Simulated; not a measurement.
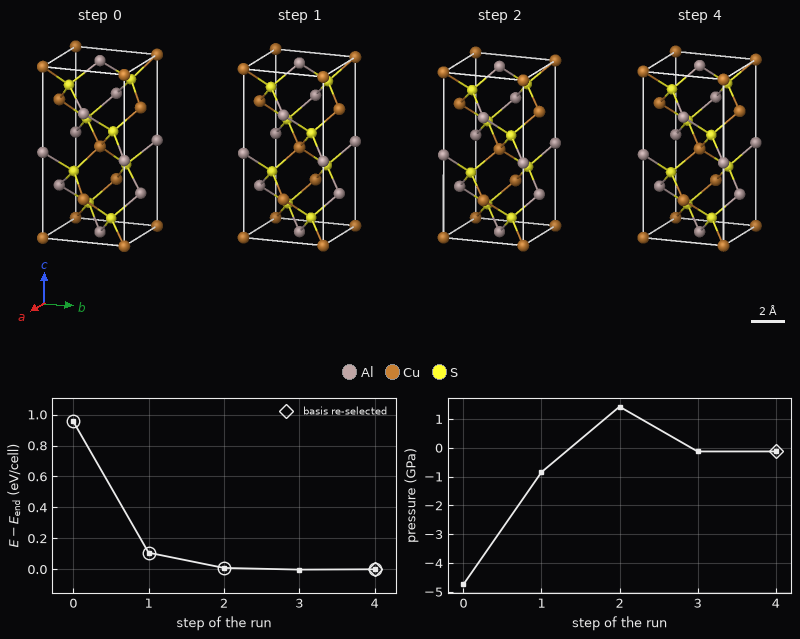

Frames of a relaxation of solid AlCuS$_{2}$ (a generated structure, set up in I-42d) (coarse preliminary run), marked on the history of the run. The picture is a ball-and-stick view of the conventional cell (2 times the calculation's cell), seen slightly off an axis. Lengths and directions refer to the drawn axes.

Case: In → Al on all its sites, cell and atoms relaxed.

All numbers below come from an electronic-structure code, DFT PBE, scalar-relativistic, plane waves, PAW. (plane-wave cutoff 420 eV; k-point mesh 6 × 6 × 6; occupations gaussian; smearing width 0.1 eV; no spin polarisation; cell and atoms relaxed; force threshold 0.05 eV/Å; at most 60 steps)

Q: Describe the path.

A: Over 3 accepted moves (4 points after the start) the energy falls by 0.956 eV per cell of the calculation. The largest force component goes from 1.9 to 0.0059 eV/Å. Pressure: −4.74 GPa at the start and −0.12 GPa at the end. The SCF was repeated once at an unchanged geometry on a basis and grid sized afresh for the cell, which shifted the energy by 2.2 meV per cell of the calculation at most. The largest moves relative to the cell, 0.19 Å, are those of S atoms. Cu and Al stay in place. The drawn cell changes as follows: a = b 5.416 → 5.331 Å (−1.6 %), c 10.911 → 10.586 Å (−3.0 %); the volume changes by −6.0 %. Near-neighbour distances that change, for instance: Al–S 2.448 → 2.284 Å, Cu–S 2.261 → 2.322 Å. Among the angles between lasting bonds that change: Cu–S–Cu 116.4° → 107.9°, Al–S–Al 103.5° → 110.6°, S–Cu–S 105.8° → 110.5°. The space group stays I-42d (No. 122). Energy changes below include the shifts from bases selected anew. From step 0 to 1: S atoms move most (0.12 Å), volume −5.8 %, energy −0.848 eV per cell of the calculation. From step 1 to 2: S atoms move most (0.08 Å), volume −1.9 %, energy −98.5 meV per cell of the calculation. From step 2 to 4: volume +1.7 %, energy −8.8 meV per cell of the calculation.

The PBE cell relaxation behind this (8 atoms in its input) took 77 s of wall time on 2 threads of Intel Xeon Platinum 8259CL (Skylake/Cascade Lake), with a peak memory of 0.57 GiB. The command was `dft run input.yaml --threads 2 --pin off --max-ram 5120MiB --backend cpu --events-out ev --progress --plain --runs-dir out`. The host was shared, so the time is rough. The program was a development build.
